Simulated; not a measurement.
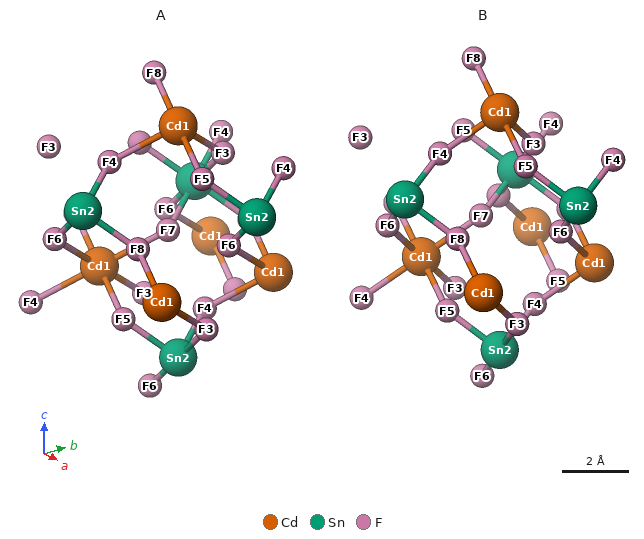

Two geometries of a crystal of CdSnF₆ (set up in R-3) (coarse preliminary run), drawn at one scale. One is the start of a relaxation, the other its converged end. A ball-and-stick model of the atoms within 5.0 Å of the atom that moves most (axes of the conventional cell (3 times the calculation's cell)), seen slightly off an axis. Lengths and directions refer to the drawn axes.

Theory: DFT PBE+D3(BJ), scalar-relativistic, plane waves, PAW. Settings: plane-wave cutoff 420 eV; k-point mesh 6 × 6 × 6; occupations gaussian; smearing width 0.1 eV; no spin polarisation; cell and atoms relaxed; force threshold 0.05 eV/Å; at most 70 steps.

> Which one is relaxed?

Structure B is the relaxed one. The largest moves relative to the cell, 0.35 Å, are those of F3, F4, F5, F6, F7 and F8. F7 goes roughly along [−2 −1 0]. Sn and Cd stay in place. The drawn cell changes as follows: a = b 5.370 → 5.344 Å (−0.5 %), c 14.470 → 14.829 Å (+2.5 %); the volume changes by +1.5 %. Among the contacts that change: Cd1–F3 2.442 → 2.248 Å, Sn2–F3 2.057 → 1.997 Å. Bond angles that change, for instance: Cd1–F7–Sn2 121.4° → 137.2°, F3–Cd1–F7 82.4° → 90.7°, F3–Cd1–F4 97.6° → 89.3°. The space group stays R-3 (No. 148). The energy falls by 122 meV per atom in 4 accepted moves (5 points after the start). Largest force component: 1 eV/Å at the start, 0.014 eV/Å at the end. Pressure: −8.21 GPa at the start and 0.13 GPa at the end. The SCF was repeated once at an unchanged geometry on a basis and grid sized afresh for the cell, which shifted the energy by 1.4 meV per atom at most.

Time and hardware: the PBE+D3(BJ) cell relaxation behind this (8 atoms in its input) took 27 s (wall time) on 2 threads of Intel Xeon at 2.6 GHz (Ice Lake), with a peak memory of 0.6 GiB. The command was `dft run input.yaml --threads 2 --pin off --max-ram 5120MiB --backend cpu --events-out ev --progress --plain --runs-dir out`. The host was shared, so the time is rough. The program was a development build.
